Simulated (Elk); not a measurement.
## NaF: 7 runs along one coordinate

System: NaF (Fm-3m, 2 atoms in the cell).
Method: Kohn-Sham DFT of a periodic cell, PBEsol, APW+lo converged, no spin polarisation (Elk 11.2.3 (patched build)).

The 7 runs differ only in the geometry, by an even scaling of the cell at fixed fractional positions. The structure derives from an entry of the Crystallography Open Database.

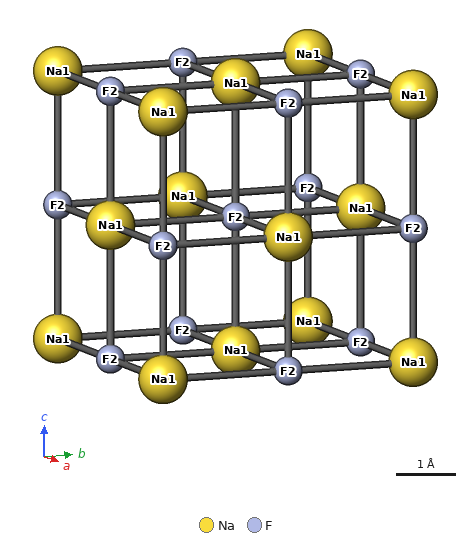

Figure 1. The structure of run 4 (ball-and-stick view of the cell 4 times as large as that of the calculation, set on its symmetry axes, seen slightly off an axis; atoms are numbered from 1 in the order of the input). An atom can appear more than once, as a periodic image.

### Input of run 4
```
tasks
  0

xctype
  22

rgkmax
  10.0

gmaxvr
  20.0

lmaxapw
  10

lmaxo
  8

nrmtscf
  1.5

nxlo
  2

lorbcnd
  .true.

nempty
  8

epspot
  1e-06

epsengy
  1e-05

maxscl
  120

stype
  3

swidth
  0.001837466

tforce
  .true.

sppath
  './'

avec
  0.00000000000 4.38416460913 4.38416460913
  4.38416460913 0.00000000000 4.38416460913
  4.38416460913 4.38416460913 0.00000000000

atoms
  2
  'Na.in'
  1
  0.0000000000 0.0000000000 0.0000000000   0.000 0.000 0.000
  'F.in'
  1
  0.5000000000 0.5000000000 0.5000000000   0.000 0.000 0.000

ngridk
  10 10 10
```

Command:
```bash
OMP_NUM_THREADS=2 elk
```

Run 2 has the same physical settings and fractional positions; its lattice vectors (Å) are:
```
   0.000000    2.288645    2.288645
   2.288645    0.000000    2.288645
   2.288645    2.288645    0.000000
```

### Results, with one run withheld

| run | volume per atom (Å³) | free energy per atom, from the lowest run given (meV) | gap on the mesh (eV) |
| --- | --- | --- | --- |
| 1 | 11.738 | 5.94 | 6.48 |
| 2 | 11.988 | ? | ? |
| 3 | 12.237 | 0.27 | 6.25 |
| 4 | 12.487 | 0.00 | 6.15 |
| 5 | 12.737 | 1.20 | 6.05 |
| 6 | 12.987 | 3.70 | 5.95 |
| 7 | 13.236 | 7.38 | 5.86 |

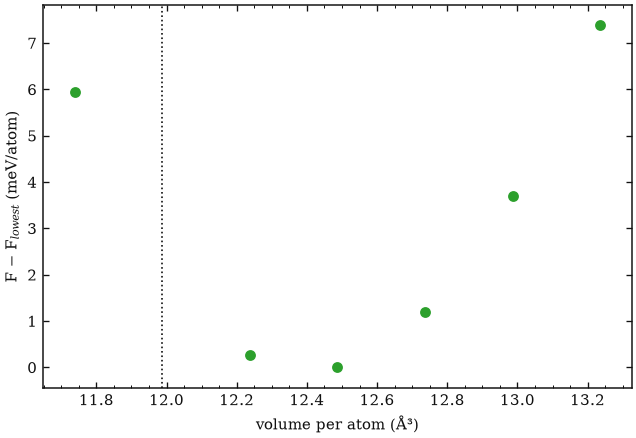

Figure 2. Free energy per atom of the runs given; the dotted line marks run 2.

What should run 2 give?

A cubic polynomial in V^(−2/3) (the Birch–Murnaghan form), fitted to the 6 runs given, misses them by at most 0.01 meV per atom. With x = V^(−2/3) − 0.18513 Å⁻², it reads F = 0.18166 − 356.86 x + 1.2046e+05 x² + 1.8776e+05 x³ (meV per atom). At run 2 it gives 2.18 meV per atom, and the run itself gives 2.19. The fit has its minimum at 12.405 Å³ per atom, where V d²F/dV² gives 48.5 GPa: the bulk modulus at this level, since symmetry fixes the shape and the positions. The gap on the mesh goes, without turning, from 6.48 eV in run 1 to 5.86 eV in run 7; run 2 has 6.36 eV. These are gaps of this functional on this mesh, which can miss the band edges; they aren't the measured gap.

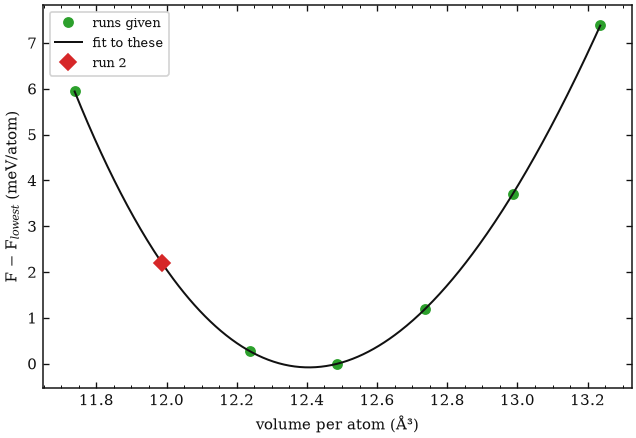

Figure 3. The fit and the withheld run.

### End of the output (run 2)
```
[...]

Charges :
 core                        :    4.000000000
 valence                     :    16.00000000
 interstitial                :   0.9645963049
 muffin-tins (core leakage)
  species : 1 (Na)
   atom 1                    :    10.07336259     ( -0.3348619559E-06)
  species : 2 (F)
   atom 1                    :    8.962041104     ( -0.9964009497E-06)
 total in muffin-tins        :    19.03540370
 total calculated charge     :    19.99995816
 total charge                :    20.00000000
 error                       :   0.4184203667E-04

┌──────────────────────────────┐
│ Self-consistent loop stopped │
└──────────────────────────────┘

Wrote STATE.OUT

Warning : forces can be off the total's slope at a low rgkmax or by a GGA

Forces :
 species :    1 (Na)
  atom :    1
   Hellmann-Feynman          :     0.00000000    0.00000000    0.00000000
   IBS                       :    -0.00000000   -0.00000000   -0.00000000
   total force               :    -0.00000000    0.00000000   -0.00000000
   total magnitude           :     0.00000000
 species :    2 (F)
  atom :    1
   Hellmann-Feynman          :    -0.00000000    0.00000000    0.00000000
   IBS                       :     0.00000000   -0.00000000    0.00000000
   total force               :     0.00000000   -0.00000000    0.00000000
   total magnitude           :     0.00000000
```

The program warns: forces can be off the total's slope: 2 to 8 per cent in diamond at rgkmax 7 and under, 4e-4 Ha/bohr in iron by PBE: check them with a larger rgkmax.

Timing: 7 timed runs behind this (PBEsol equation of state; inputs of 2 atoms) took 42 to 46 s of wall time each (median 43 s), on 2 threads of Arm Neoverse V2. The hosts were shared with other jobs.
